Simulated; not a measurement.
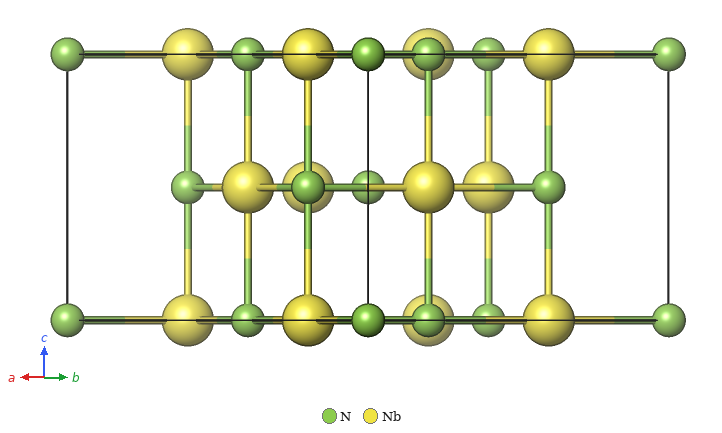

Crystal structure, ball-and-stick style, seen along [110]. The conventional unit cell is outlined; an atom on or near a face, edge or corner is repeated at each equivalent position.

Size of the cell: a = 6.84 Å, b = 6.84 Å, c = 4.28 Å, α = 90.00°, β = 90.00°, γ = 90.00°.

A stick is drawn for N–Nb up to 2.70 Å (cut-off distances).

The composition is Nb4N5.

Give the crystal system and centring.

Body-centred tetragonal.

What is the dimensionality of the bonded network?

The bonds build a three-dimensional framework.

The structure is a structure as deposited in the Crystallography Open Database, scaled to 98.7 % of the listed volume; no relaxation was done. A calculation with the program used it as input.

At this level of theory the cell isn't at rest (force components up to 1.7 eV/Å), so its distances can differ from those at equilibrium, the more so the softer the solid.

Cost: the run behind this (9 atoms in its input) took 2.6 min of wall time on one thread (processor not recorded). The program was a development build.
